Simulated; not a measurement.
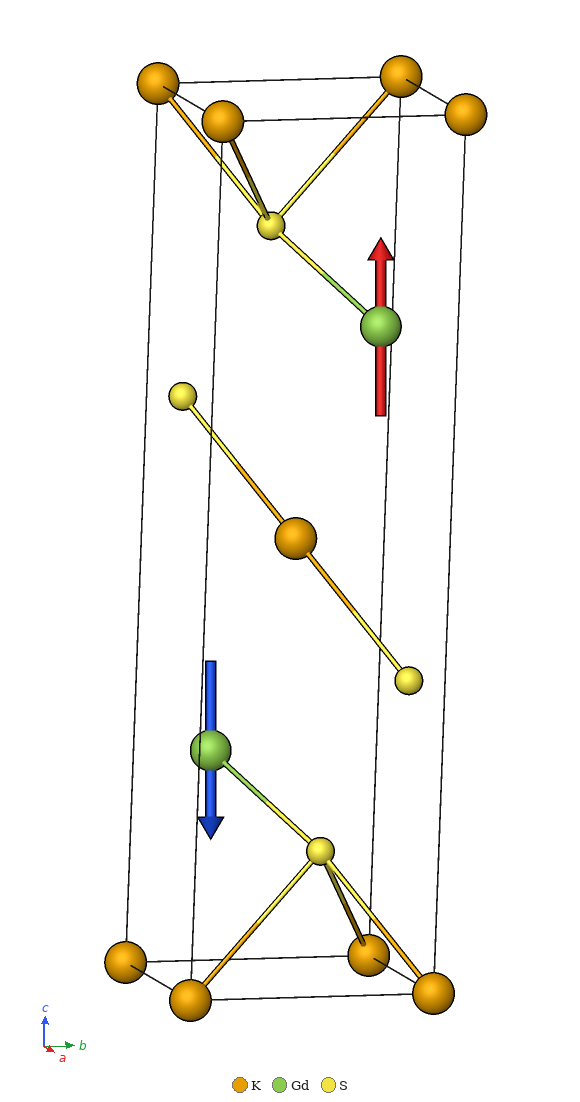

This ball-and-stick model is shown slightly off an axis. The lines enclose the cell (the run's own, in a reduced setting); boundary atoms appear with their images. Arrows are the site magnetic moments above 0.25 μB (those induced on non-metal atoms are left out); longer means larger, and red and blue are up and down (without spin-orbit coupling the axis itself is arbitrary).

This is the lowest state found for KGdS$_{2}$. Computed with an electronic-structure code, DFT, PAW plane waves, PBE+U. Settings: plane waves up to 420 eV, k-points about 0.36 Å⁻¹ apart, Gaussian smearing of 0.036 eV, U = 4.64 eV and J = 0.61 eV on Gd f, collinear spins.

**Name the magnetic order and give the moments.**

Antiferromagnetic (within this cell). Site moments: 1 Gd +7.0 μB and 1 Gd −7.0 μB. The net spin moment of the whole cell is 0.0 μB.

Its origin is a measured structure from the Crystallography Open Database, scaled to 96.2 % of the listed volume. The final geometry of a relaxation with DFT, PAW plane waves, PBE+U is shown.

Run time: the run behind this (8 atoms in its input) took 2.5 min (wall time) on 2 threads (processor not recorded). Command: `dft run input.yaml --threads 2 --pin off --max-ram 4096MiB --backend cpu --events-out ev --progress --plain --runs-dir out`. The program was a development build.
